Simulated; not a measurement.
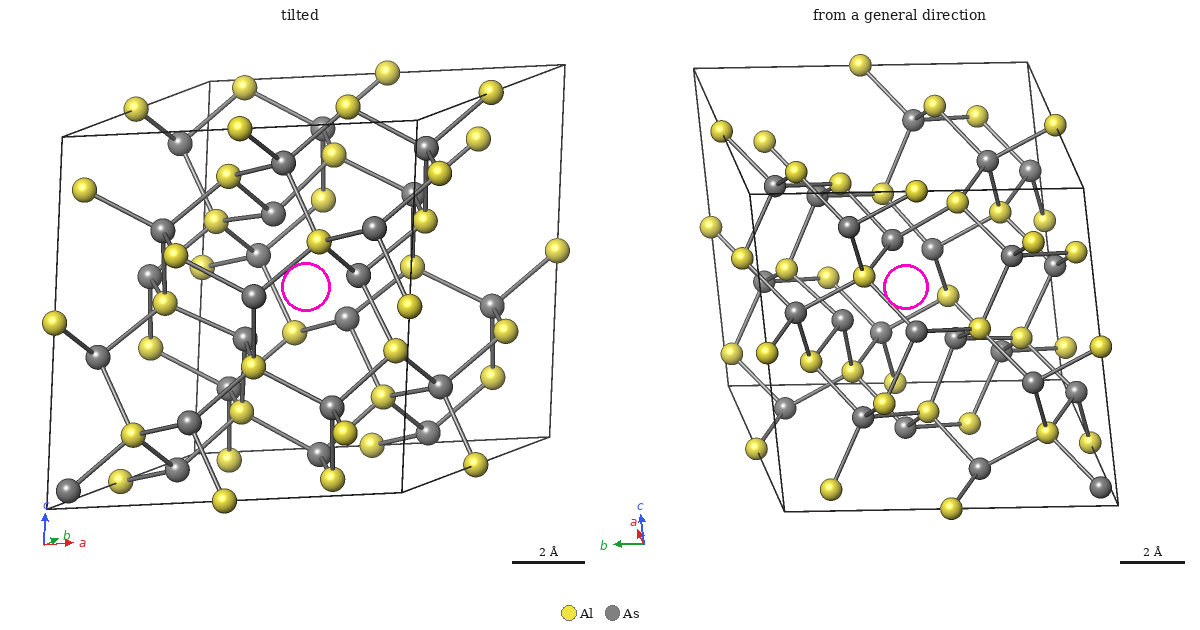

Ball-and-stick drawing of the structure, looking slightly off an axis and from a general direction. The parallelepiped is the supercell. The host is AlAs, in a cell of 48 sites, and the cell carries a charge of -1. A ring marks the defect's site.

Which defect is modelled here, and what are its neighbours?

Answer. An aluminium vacancy. Around the empty site lie four As at about 2.3 Å.

Setup: DFT PBE, scalar-relativistic, plane waves, PAW; an energy cutoff of 420 eV, 2×2×2 k-points, Gaussian smearing of 0.01 eV, collinear spins.

Does the defect carry a magnetic moment?

Answer. Yes, a net moment of 2.0 μB per cell in this solution.

The atoms were relaxed in the host's cell with the program, DFT PBE, scalar-relativistic, plane waves, PAW.

The PBE relaxation behind this (47 atoms in its input) needed 3.7 min of wall time on 4 threads (processor not recorded). The program was a development build.
